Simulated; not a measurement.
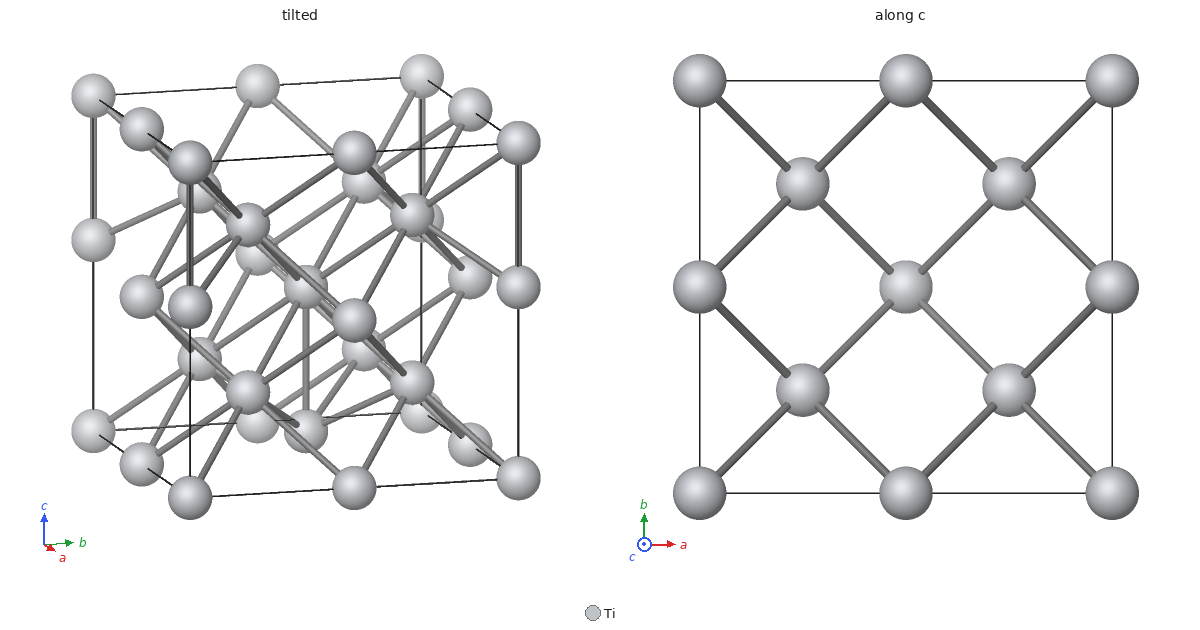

Ball-and-stick drawing of the structure, looking slightly off an axis and along the c axis. Atoms at the boundary of the conventional unit cell (the box) are drawn once for each face, edge or corner they touch. Cell: a = 6.420 Å, b = 6.420 Å, c = 6.420 Å, α = 90.00°, β = 90.00°, γ = 90.00°.

What can be read from this drawing?

The element is titanium. The atoms follow space group I4mm (No. 107); the Bravais lattice is body-centred tetragonal. The cell holds 16 atoms. Coordination numbers (contacts within bonding distance): Ti 5 to 9 (mean 7.2). Not all metal-metal contacts are counted. The bonds build a three-dimensional framework.

The starting point was a measured structure from the Crystallography Open Database. The cell was then strained or its atoms displaced on purpose. An electronic-structure calculation with the program was run on it.

At this level of theory the run's own cell isn't at rest (force components up to 1.9 eV/Å), so its distances can differ from those at equilibrium, the more so the softer the solid.

Timing: the PBEsol single point behind this (8 atoms in its input) took 70 s of wall time on 2 threads of virtual AMD Turin (Zen 5), with a peak memory of 1.4 GiB. The host was shared with other jobs. The program was a development build.
